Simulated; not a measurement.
A periodic structure is given below.

Space group R3m:H (No. 160). a = 2.489 Å, b = 2.489 Å, c = 9.681 Å, α = 90.00°, β = 90.00°, γ = 120.00°
```
atom  site  symmetry       x       y       z
   B    3a        3m  0.0000  0.0000  0.0003
   N    3a        3m  0.6667  0.3333  0.0006
```

### What would you see if this were drawn?

Formula: BN. It is rhombohedral (trigonal R), space group R3m (No. 160). One cell contains 3 B, 3 N, 6 atoms in all. The polyhedra are BN3 triangles; they share corners. About every B there are three N in a trigonal planar arrangement at 1.44 Å. The coordination shell of N holds three B in a trigonal planar arrangement at 1.44 Å. The contacts within bonding distance build BN layers parallel to (001).

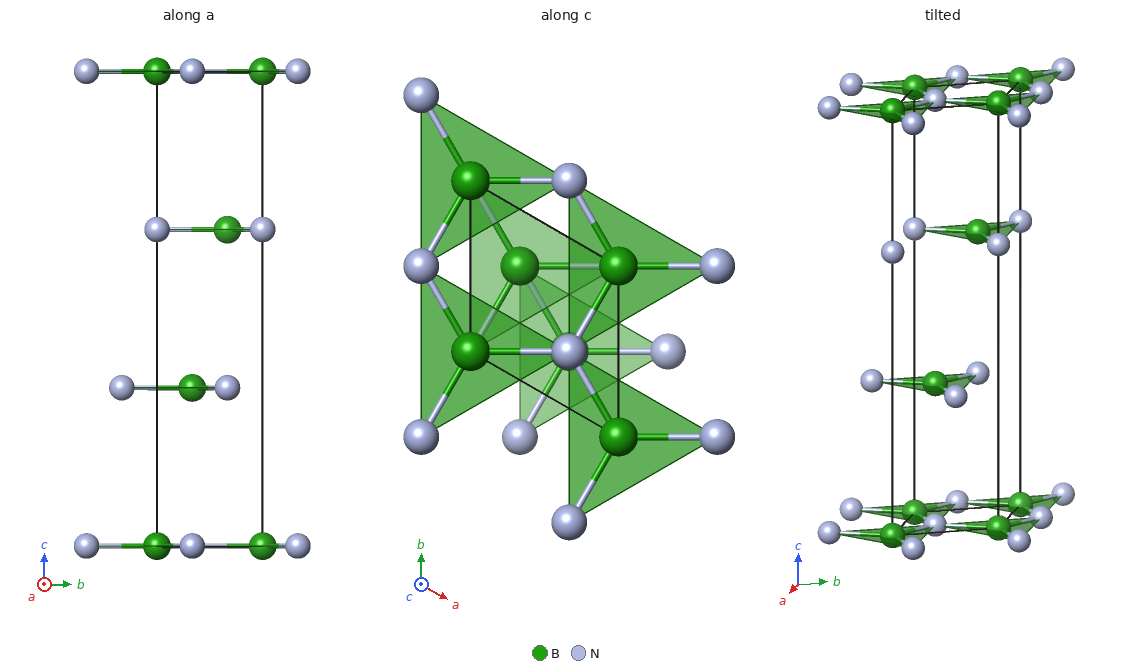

This polyhedral model is shown along the a axis, along the c axis and slightly off an axis. One conventional unit cell is framed, with atoms on its boundary repeated. A few atoms beyond the faces are included.

Origin of the cell: a structure listed in the Materials Project. The picture shows the end point of a geometry optimisation with DFT LDA, scalar-relativistic, plane waves, PAW.

Timing: a run of the LDA cell relaxation behind this (2 atoms in its input) took 73 s of wall time on one thread of AMD EPYC (Zen 3), with a peak memory of 0.35 GiB. The command was `dft run input.yaml --threads 1 --pin off --max-ram 3072MiB --backend cpu --events-out ev --progress --plain --runs-dir out`. The host was shared, so the time is rough. The program was a development build.
